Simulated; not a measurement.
Nudged elastic band of NiSi32 (part 1 of 3)

- system: NiSi32 (defect cell, 33 atoms in the cell)
- method: DFT PBE, scalar-relativistic, plane waves, PAW, no spin polarisation

The structure derives from an entry of the Crystallography Open Database.

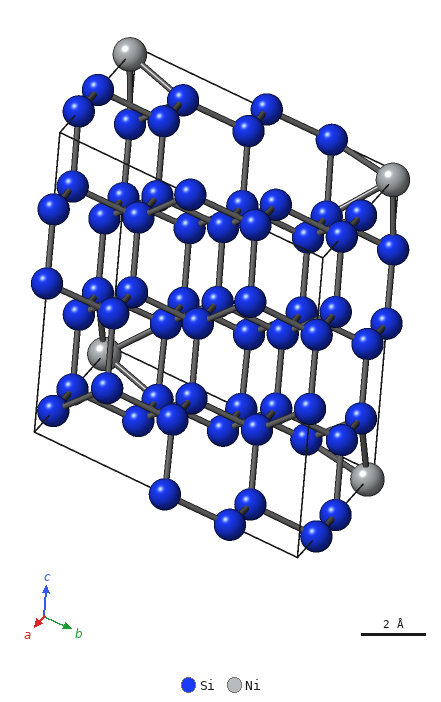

The starting structure (ball-and-stick view of the cell of the calculation, seen slightly off an axis). Near neighbours in the crystal (not all of them lie inside the picture): Si has 4 Si at 2.34 to 2.38 Å; Si has 1 Ni at 2.31 to 2.38 Å and 4 Si at 2.34 to 2.42 Å; Ni has 6 Si at 2.31 to 2.38 Å.

Key numbers:

| quantity | value |
| --- | --- |
| outcome | converged |
| highest image above the start | 0.088 eV |
| highest image above the end | 0.088 eV |
| electrons treated | 146 |
| hardware | 4 threads of Intel Xeon @ 2.70GHz, 189 GiB of memory available, shared host |
| wall time | 5.3 min (CPU time 15 min) |
| peak memory | 3 GiB |

Notes:

The order of the saddle point was not checked.

Input file:
```yaml
crystal:
  lattice:
    - [-5.4696767048, 5.4696767048, -5.4696767048]
    - [5.4696767048, 5.4696767048, 5.4696767048]
    - [5.4696767048, -5.4696767048, -5.4696767048]
  atoms:
    - { symbol: Si, position: [0.2515539211, 0.7499481107, 0.7499472445] }
    - { symbol: Si, position: [-0.0045052674, 1.03338e-05, 0.7418794094] }
    - { symbol: Si, position: [0.4987421177, 0.7501307239, 0.4991076765] }
    - { symbol: Si, position: [0.748610046, 0.2498710327, 0.7489804189] }
    - { symbol: Si, position: [0.2500817563, -3.9298e-06, 0.4991590376] }
    - { symbol: Si, position: [0.4987398307, 0.4991048804, 0.750132262] }
    - { symbol: Si, position: [-0.0003694818, 0.2510176256, 0.5008892535] }
    - { symbol: Si, position: [0.7486085593, 0.748976295, 0.2498708247] }
    - { symbol: Si, position: [0.5016036063, 2.4988e-06, 0.2500504428] }
    - { symbol: Si, position: [0.7509256806, 0.5008398387, 0.5008415547] }
    - { symbol: Si, position: [-0.0045000503, 0.7418822964, 6.1932e-06] }
    - { symbol: Si, position: [0.253618662, 0.2581347939, 0.2581314645] }
    - { symbol: Si, position: [-0.0003709883, 0.5008873903, 0.2510190834] }
    - { symbol: Si, position: [0.7527334386, -9.5219e-06, -5.5051e-06] }
    - { symbol: Si, position: [0.5016015817, 0.2500471195, 1.154e-06] }
    - { symbol: Si, position: [0.2500819286, 0.4991593098, -1.4665e-06] }
    - { symbol: Si, position: [0.2497927391, 0.4998773505, 0.7501280446] }
    - { symbol: Si, position: [0.0017245208, 0.7486668698, 0.748663317] }
    - { symbol: Si, position: [0.5042634581, 0.5039244, 0.5039263411] }
    - { symbol: Si, position: [0.7480183658, 1.1862e-06, 0.7478946074] }
    - { symbol: Si, position: [0.2497940143, 0.7501254878, 0.4998763891] }
    - { symbol: Si, position: [0.4996621155, 0.2498660957, 0.7497515074] }
    - { symbol: Si, position: [0.0003404037, -1.1862e-06, 0.4960820864] }
    - { symbol: Si, position: [0.7499146358, 0.5001184372, 0.2502499107] }
    - { symbol: Si, position: [0.4996626407, 0.7497509514, 0.2498682109] }
    - { symbol: Si, position: [0.7499182437, 0.2502499831, 0.5001228745] }
    - { symbol: Si, position: [0.0003419662, 0.4960844781, 1.8731e-06] }
    - { symbol: Si, position: [0.2530608762, 1.332e-06, 0.2513440085] }
    - { symbol: Si, position: [0.0001137732, 0.2520980542, 0.252099366] }
    - { symbol: Si, position: [0.7480209423, 0.7478878653, 1.4418e-06] }
    - { symbol: Si, position: [0.5014512437, -1.5843e-06, -1.154e-06] }
    - { symbol: Si, position: [0.2530585015, 0.2513435769, -1.7063e-06] }
    - { symbol: Ni, position: [0.0846232956, 1.59788e-05, 1.10488e-05] }
basis:
  ecutwfc: 420
  xc_grid: 2
kpoints:
  mp_grid: { grid: [2, 2, 2], shift: [0.5, 0.5, 0.5] }
hamiltonian:
  xc: pbe
scf:
  occupations: { method: gaussian, width: 0.02 }
output:
  forces: true
neb:
  images: 5
  f_tol: 0.05
  max_iterations: 70
  order_check: false
  final_atoms:
    - { symbol: Si, position: [0.2490743194, 0.7499158741, 0.7499141581] }
    - { symbol: Si, position: [0.0045000503, 0.0045062435, 0.7463823467] }
    - { symbol: Si, position: [0.4983963937, 0.7484468365, 0.4983988924] }
    - { symbol: Si, position: [0.7499182437, 0.2490772814, 0.7499143139] }
    - { symbol: Si, position: [0.251389954, 0.0003703729, 0.5012609867] }
    - { symbol: Si, position: [0.4983984183, 0.4983995722, 0.7484455378] }
    - { symbol: Si, position: [0.0003709883, 0.2513900717, 0.5012583785] }
    - { symbol: Si, position: [0.7499180714, 0.7499166049, 0.2490773812] }
    - { symbol: Si, position: [0.5012578823, 0.0003655587, 0.2513886062] }
    - { symbol: Si, position: [0.7484460789, 0.4983933234, 0.4983941897] }
    - { symbol: Si, position: [0.0045052674, 0.7463846768, 0.0045156012] }
    - { symbol: Si, position: [0.2472665614, 0.2472610563, 0.2472570395] }
    - { symbol: Si, position: [0.0003694818, 0.5012587353, 0.2513871073] }
    - { symbol: Si, position: [0.746381338, 0.0045128025, 0.0045161319] }
    - { symbol: Si, position: [0.5012601693, 0.2513924312, 0.0003650497] }
    - { symbol: Si, position: [0.2513914407, 0.5012622654, 0.0003677358] }
    - { symbol: Si, position: [0.2500853642, 0.5003352749, 0.7502038014] }
    - { symbol: Si, position: [-0.0017245208, 0.7469387962, 0.746942349] }
    - { symbol: Si, position: [0.4985487563, 0.4985476023, 0.4985471719] }
    - { symbol: Si, position: [0.7469391238, -0.0017168677, 0.7469404558] }
    - { symbol: Si, position: [0.2500817563, 0.7502046308, 0.5003317394] }
    - { symbol: Si, position: [0.5003378845, 0.250089392, 0.7502039803] }
    - { symbol: Si, position: [-0.0003419662, -0.0003400932, 0.4957425119] }
    - { symbol: Si, position: [0.7502072609, 0.5003353055, 0.2500846113] }
    - { symbol: Si, position: [0.5003373593, 0.7502055703, 0.2500883108] }
    - { symbol: Si, position: [0.7502059857, 0.2500823748, 0.5003314735] }
    - { symbol: Si, position: [-0.0003404037, 0.4957416828, -0.0003415899] }
    - { symbol: Si, position: [0.2519816342, -0.0001237584, 0.2519828204] }
    - { symbol: Si, position: [-0.0001137732, 0.2519855928, 0.2519842811] }
    - { symbol: Si, position: [0.7469414985, 0.7469397922, -0.0017149247] }
    - { symbol: Si, position: [0.4957365419, -0.000337117, -0.000339058] }
    - { symbol: Si, position: [0.2519790577, 0.2519804995, -0.000133077] }
    - { symbol: Ni, position: [-0.0846232956, -0.0846122467, -0.0846073168] }
```

Launch command:
```bash
dft run input.yaml --threads 4 --pin off --max-ram 10240MiB --backend cpu --events-out ev --progress --plain --runs-dir out
```

What the program printed:
```
Warning: neb: disabling space-group detection — the band's intermediate images generally break the endpoint symmetry, so no spatial operation reduces the k-mesh or symmetrises the density, except that a semilocal band can use its path's symmetry ahead of convergence; time reversal is kept, so that k and −k are solved as one point where they differ and the mesh holds both, and exact exchange and, on two spinor components, a DFT+U term hold to it where the run has them: on two components no moment then forms, and a state that bears one, which a typed moment (crystal.atoms[].spin; refused beside efield: under a hybrid functional) reaches, can lie lower, under hf by electronvolts; crystal.symmetry.detect: false (a key that needs symmetry detection or time reversal refuses this as the deck is read) with time_reversal: false beside it drops time reversal too
Engine: dft, x86_64-unknown-linux-gnu
Pseudopotentials: kind: paw
Pseudopotential: Si, paw, valence charge 4, recommended cutoff 420 eV (normal), Si.paw
Pseudopotential: Ni, paw, valence charge 18, recommended cutoff 420 eV (normal), Ni.paw
Functional definition: PBE
  parameter kappa = 0.804
  parameter beta = 0.06672455060314922
  exchange = pbe_x(kappa = kappa, mu = beta*pi^2/3)
  correlation = pbe_c(beta = beta)
parallel-image band execution: 4 concurrent image workers
NEB image 0
Crystal: 33 atoms, lattice volume = 654.553 Å³
Basis set: ecut = 420 eV, 12839 PW (Γ), exchange–correlation on 128×128×128 points (8 copies of the dense FFT grid, shifted against one another)
Bands: 106, of which v1, the nominal top of the filled ones, is band 73 counted from 1 (72 counted from 0)
Symmetry: 1 space group operations
k-points: 4 of 8 (time reversal used)
Non-local potential: Si, projectors of the file, l = 0: 2, l = 1: 2, l = 2: 2
Non-local potential: Ni, projectors of the file, l = 0: 3, l = 1: 2, l = 2: 3, l = 3: 1
PAW form: soft (Blöchl's): semilocal exchange-correlation on the pseudo side does not see the compensation charge
PAW one-centre angular grid: Si, 110 points (default); XC on 64 Gauss nodes
PAW one-centre angular grid: Ni, 590 points (default); XC on 64 Gauss nodes
Initial density: superposition of atomic densities (neutral atoms: chi_scale 0, normalization atom), corrected by the library's trained network
Initial wavefunctions: pseudopotential atomic-orbital guess
Functional: x = pbe(κ = 0.804, μ = 0.2195149727645171), c = pbe(β = 0.06672455060314922)
SCF iter   1: F=—  HF=-26184.969230 eV  |F-HF|=—  |Δ(HF+E_count)|=         —  Δρ=5.11e-3  dr2=2.04e-1  ethr=1.77e-3  ⟨swp⟩=6.2  Hψ=1957  notcnv=0  defer=60
preconditioner: auto → Resta (q_TF=auto, 2.125 Å⁻¹)  ε∞=5.9  [insulator: Δε(μ)=0.917 eV  Ē_g=7.664 eV  σ=0.020 eV  W_gap=1.00  n_scr=86 (ndim 8)  ℏωp=17.0 eV  f_vac=0.000  D(μ)=0.00/eV (n_scr^D=0)  ε∞_Penn≈5.9]
SCF iter   2: F=—  HF=-26184.953106 eV  |F-HF|=—  |Δ(HF+E_count)|=   1.61e-2  Δρ=1.54e-3  dr2=2.86e-2  ethr=1.39e-4  ⟨swp⟩=2.5  Hψ=539  notcnv=0  defer=101
SCF iter   3: F=—  HF=-26184.947896 eV  |F-HF|=—  |Δ(HF+E_count)|=   5.21e-3  Δρ=1.09e-3  dr2=7.81e-3  ethr=1.96e-5  ⟨swp⟩=2.0  Hψ=630  notcnv=0  defer=103
SCF iter   4: F=—  HF=-26184.946945 eV  |F-HF|=—  |Δ(HF+E_count)|=   9.51e-4  Δρ=1.79e-4  dr2=2.40e-4  ethr=5.35e-6  ⟨swp⟩=2.0  Hψ=458  notcnv=0  defer=103
SCF iter   5: F=—  HF=-26184.946984 eV  |F-HF|=—  |Δ(HF+E_count)|=   3.90e-5  Δρ=6.29e-5  dr2=2.25e-5  ethr=1.65e-7  ⟨swp⟩=2.0  Hψ=539  notcnv=0  defer=103
SCF iter   6: F=—  HF=-26184.946693 eV  |F-HF|=—  |Δ(HF+E_count)|=   2.90e-4  Δρ=8.80e-6  dr2=7.63e-7  ethr=1.54e-8  ⟨swp⟩=2.0  Hψ=673  notcnv=0  defer=103
SCF iter   7: F=-26184.946694 eV  HF=-26184.946694 eV  |F-HF|=2.04e-8  |Δ(HF+E_count)|=   4.57e-7  Δρ=4.17e-6  dr2=9.22e-8  ethr=6.85e-11  ⟨swp⟩=5.0  Hψ=1395  notcnv=0
SCF 1 converged in 7 iterations: F = -26184.946694 eV  dr2 = 9.22e-8
  greatest PAW one-centre occupation: 1.001 electrons in one spin orbital (limit 2), on the Ni atom at site 32 (counted from 0), in its partial waves of l = 1
NSCF: frozen V_eff on 4 k-points
NEB image 6
SCF iter   1: F=—  HF=-26184.969386 eV  |F-HF|=—  |Δ(HF+E_count)|=         —  Δρ=5.10e-3  dr2=2.03e-1  ethr=1.77e-3  ⟨swp⟩=6.2  Hψ=1958  notcnv=0  defer=60
SCF iter   2: F=—  HF=-26184.953071 eV  |F-HF|=—  |Δ(HF+E_count)|=   1.63e-2  Δρ=1.54e-3  dr2=2.86e-2  ethr=1.39e-4  ⟨swp⟩=2.2  Hψ=538  notcnv=0  defer=101
SCF iter   3: F=—  HF=-26184.947851 eV  |F-HF|=—  |Δ(HF+E_count)|=   5.22e-3  Δρ=1.09e-3  dr2=7.81e-3  ethr=1.96e-5  ⟨swp⟩=2.0  Hψ=630  notcnv=0  defer=103
SCF iter   4: F=—  HF=-26184.946902 eV  |F-HF|=—  |Δ(HF+E_count)|=   9.50e-4  Δρ=1.80e-4  dr2=2.41e-4  ethr=5.35e-6  ⟨swp⟩=2.0  Hψ=458  notcnv=0  defer=103
SCF iter   5: F=—  HF=-26184.946937 eV  |F-HF|=—  |Δ(HF+E_count)|=   3.50e-5  Δρ=6.35e-5  dr2=2.27e-5  ethr=1.65e-7  ⟨swp⟩=2.0  Hψ=539  notcnv=0  defer=103
SCF iter   6: F=—  HF=-26184.946693 eV  |F-HF|=—  |Δ(HF+E_count)|=   2.43e-4  Δρ=8.72e-6  dr2=7.49e-7  ethr=1.56e-8  ⟨swp⟩=2.0  Hψ=673  notcnv=0  defer=103
SCF iter   7: F=-26184.946694 eV  HF=-26184.946694 eV  |F-HF|=2.33e-8  |Δ(HF+E_count)|=   4.61e-7  Δρ=4.25e-6  dr2=9.48e-8  ethr=6.85e-11  ⟨swp⟩=5.0  Hψ=1395  notcnv=0
SCF 2 converged in 7 iterations: F = -26184.946694 eV  dr2 = 9.48e-8
[... from here on the iterations of each SCF are left out, up to the last one ...]
NSCF: frozen V_eff on 4 k-points
NEB end point (image 0): max|allowed force component| = 2.538e-3 eV/Å (the criterion of neb.relax_end_points is 1.000e-2)
NEB end point (image 6): max|allowed force component| = 2.538e-3 eV/Å (the criterion of neb.relax_end_points is 1.000e-2)
NEB image 1
preconditioner: auto → Resta (q_TF=auto, 2.125 Å⁻¹)  ε∞=6.0  [insulator: Δε(μ)=0.933 eV  Ē_g=7.661 eV  σ=0.020 eV  W_gap=1.00  n_scr=86 (ndim 8)  ℏωp=17.0 eV  f_vac=0.000  D(μ)=0.00/eV (n_scr^D=0)  ε∞_Penn≈6.0]
SCF 3 converged in 8 iterations: F = -26184.884271 eV  dr2 = 2.38e-9
NEB image 2
preconditioner: auto → Resta (q_TF=auto, 2.125 Å⁻¹)  ε∞=6.0  [insulator: Δε(μ)=0.926 eV  Ē_g=7.659 eV  σ=0.020 eV  W_gap=1.00  n_scr=86 (ndim 8)  ℏωp=17.0 eV  f_vac=0.000  D(μ)=0.00/eV (n_scr^D=0)  ε∞_Penn≈6.0]
SCF 4 converged in 8 iterations: F = -26184.758327 eV  dr2 = 2.24e-9
NEB image 3
preconditioner: auto → Resta (q_TF=auto, 2.125 Å⁻¹)  ε∞=6.0  [insulator: Δε(μ)=0.907 eV  Ē_g=7.658 eV  σ=0.020 eV  W_gap=1.00  n_scr=86 (ndim 8)  ℏωp=17.0 eV  f_vac=0.000  D(μ)=0.00/eV (n_scr^D=0)  ε∞_Penn≈6.0]
SCF 5 converged in 8 iterations: F = -26184.693415 eV  dr2 = 2.49e-9
NEB image 4
SCF 6 converged in 8 iterations: F = -26184.758327 eV  dr2 = 2.18e-9
NEB image 5
SCF 7 converged in 8 iterations: F = -26184.884271 eV  dr2 = 2.49e-9
NEB iter   1: max|band force component| = 1.104e0 eV/Å  barrier→ = 0.2533 eV  barrier← = 0.2533 eV  Δτ_max = 0.0333 Å  (54 SCF iters)
NEB image 1
Initial density: handed on by an earlier stage of this run
Initial wavefunctions: those handed on with the density
preconditioner: auto → Resta (q_TF=auto, 2.125 Å⁻¹)  ε∞=6.0  [insulator: Δε(μ)=0.856 eV  Ē_g=7.650 eV  σ=0.020 eV  W_gap=1.00  n_scr=86 (ndim 8)  ℏωp=17.0 eV  f_vac=0.000  D(μ)=0.00/eV (n_scr^D=0)  ε∞_Penn≈6.0]
SCF 8 converged in 6 iterations: F = -26184.904989 eV  dr2 = 1.71e-8
NEB image 2
preconditioner: auto → Resta (q_TF=auto, 2.125 Å⁻¹)  ε∞=6.0  [insulator: Δε(μ)=0.847 eV  Ē_g=7.645 eV  σ=0.020 eV  W_gap=1.00  n_scr=86 (ndim 8)  ℏωp=17.0 eV  f_vac=0.000  D(μ)=0.00/eV (n_scr^D=0)  ε∞_Penn≈6.0]
SCF 9 converged in 6 iterations: F = -26184.816859 eV  dr2 = 4.44e-8
NEB image 3
preconditioner: auto → Resta (q_TF=auto, 2.125 Å⁻¹)  ε∞=6.0  [insulator: Δε(μ)=0.813 eV  Ē_g=7.643 eV  σ=0.020 eV  W_gap=1.00  n_scr=86 (ndim 8)  ℏωp=17.0 eV  f_vac=0.000  D(μ)=0.00/eV (n_scr^D=0)  ε∞_Penn≈6.0]
SCF 10 converged in 6 iterations: F = -26184.770390 eV  dr2 = 6.19e-8
NEB image 4
SCF 11 converged in 6 iterations: F = -26184.816859 eV  dr2 = 4.43e-8
NEB image 5
SCF 12 converged in 6 iterations: F = -26184.904989 eV  dr2 = 1.72e-8
NEB iter   2: max|band force component| = 8.342e-1 eV/Å  barrier→ = 0.1763 eV  barrier← = 0.1763 eV  Δτ_max = 0.1179 Å  (30 SCF iters)
[... from here on the SCF iterations and repeated set-up lines of each step are left out, up to the last step ...]
NEB image 1
SCF 13 converged in 6 iterations: F = -26184.925335 eV  dr2 = 6.90e-8
NEB image 2
SCF 14 converged in 7 iterations: F = -26184.871220 eV  dr2 = 1.51e-8
NEB image 3
SCF 15 converged in 7 iterations: F = -26184.840023 eV  dr2 = 2.14e-8
NEB image 4
SCF 16 converged in 7 iterations: F = -26184.871220 eV  dr2 = 1.51e-8
NEB image 5
SCF 17 converged in 6 iterations: F = -26184.925335 eV  dr2 = 6.87e-8
NEB iter   3: max|band force component| = 2.670e-1 eV/Å  barrier→ = 0.1067 eV  barrier← = 0.1067 eV  CI = image 3  Δτ_max = 0.0624 Å  (33 SCF iters)
NEB image 1
SCF 18 converged in 6 iterations: F = -26184.928549 eV  dr2 = 1.28e-8
NEB image 2
SCF 19 converged in 6 iterations: F = -26184.881193 eV  dr2 = 3.11e-8
NEB image 3
SCF 20 converged in 6 iterations: F = -26184.853731 eV  dr2 = 4.81e-8
NEB image 4
SCF 21 converged in 6 iterations: F = -26184.881193 eV  dr2 = 3.11e-8
NEB image 5
SCF 22 converged in 6 iterations: F = -26184.928549 eV  dr2 = 1.32e-8
NEB iter   4: max|band force component| = 9.899e-2 eV/Å  barrier→ = 0.0930 eV  barrier← = 0.0930 eV  CI = image 3  Δτ_max = 0.0513 Å  (30 SCF iters)
NEB image 1
SCF 23 converged in 6 iterations: F = -26184.928465 eV  dr2 = 4.46e-9
NEB image 2
SCF 24 converged in 6 iterations: F = -26184.882939 eV  dr2 = 1.78e-8
NEB image 3
SCF 25 converged in 6 iterations: F = -26184.857745 eV  dr2 = 3.36e-8
NEB image 4
SCF 26 converged in 6 iterations: F = -26184.882939 eV  dr2 = 1.78e-8
NEB image 5
SCF 27 converged in 6 iterations: F = -26184.928465 eV  dr2 = 4.42e-9
NEB iter   5: max|band force component| = 4.532e-2 eV/Å  barrier→ = 0.0889 eV  barrier← = 0.0889 eV  CI = image 3  Δτ_max = 0.0269 Å  (30 SCF iters)
NEB image 3
iter 1 solved again at ethr=5.28e-6 eV; its pass at ethr=3.10e-3 eV (dr2=7.71e-3 eV) is discarded
SCF iter   1: F=—  HF=-26184.861146 eV  |F-HF|=—  |Δ(HF+E_count)|=         —  Δρ=1.15e-3  dr2=7.80e-3  ethr=5.28e-6  ⟨swp⟩=5.5  Hψ=1792  notcnv=0
preconditioner: auto → Resta (q_TF=auto, 2.125 Å⁻¹)  ε∞=6.0  [insulator: Δε(μ)=0.793 eV  Ē_g=7.632 eV  σ=0.020 eV  W_gap=1.00  n_scr=86 (ndim 8)  ℏωp=17.0 eV  f_vac=0.000  D(μ)=0.00/eV (n_scr^D=0)  ε∞_Penn≈6.0]
SCF iter   2: F=—  HF=-26184.859321 eV  |F-HF|=—  |Δ(HF+E_count)|=   1.83e-3  Δρ=4.66e-4  dr2=1.28e-3  ethr=5.28e-6  ⟨swp⟩=2.5  Hψ=750  notcnv=0
SCF iter   3: F=—  HF=-26184.858992 eV  |F-HF|=—  |Δ(HF+E_count)|=   3.30e-4  Δρ=1.45e-4  dr2=8.86e-5  ethr=8.79e-7  ⟨swp⟩=2.0  Hψ=716  notcnv=0
SCF iter   4: F=—  HF=-26184.858687 eV  |F-HF|=—  |Δ(HF+E_count)|=   3.04e-4  Δρ=4.25e-5  dr2=6.89e-6  ethr=6.07e-8  ⟨swp⟩=2.0  Hψ=716  notcnv=0
SCF iter   5: F=—  HF=-26184.858689 eV  |F-HF|=—  |Δ(HF+E_count)|=   1.25e-6  Δρ=5.88e-6  dr2=1.97e-7  ethr=4.72e-9  ⟨swp⟩=2.0  Hψ=711  notcnv=0
SCF iter   6: F=-26184.858689 eV  HF=-26184.858689 eV  |F-HF|=5.92e-9  |Δ(HF+E_count)|=   5.97e-8  Δρ=1.10e-6  dr2=9.82e-9  ethr=6.85e-11  ⟨swp⟩=4.8  Hψ=1197  notcnv=0
SCF 28 converged in 6 iterations: F = -26184.858689 eV  dr2 = 9.82e-9
NEB image 1
NSCF: frozen V_eff on 4 k-points
NEB image 2
NSCF: frozen V_eff on 4 k-points
NEB image 4
NSCF: frozen V_eff on 4 k-points
NEB image 5
NSCF: frozen V_eff on 4 k-points
NEB image 3
NSCF: frozen V_eff on 4 k-points
the band table was solved once a step of the walk had ended and its energy, with any forces and stress, was formed, with the checks that follow a solve (2007 applications of the Hamiltonian). They found nothing against the state; the energy, forces and stress were not computed again (output.eigenvalues in the input reference)
NEB iter   6: max|band force component| = 4.395e-2 eV/Å  barrier→ = 0.0880 eV  barrier← = 0.0880 eV  CI = image 3  Δτ_max = 0.0000 Å  (6 SCF iters)
```
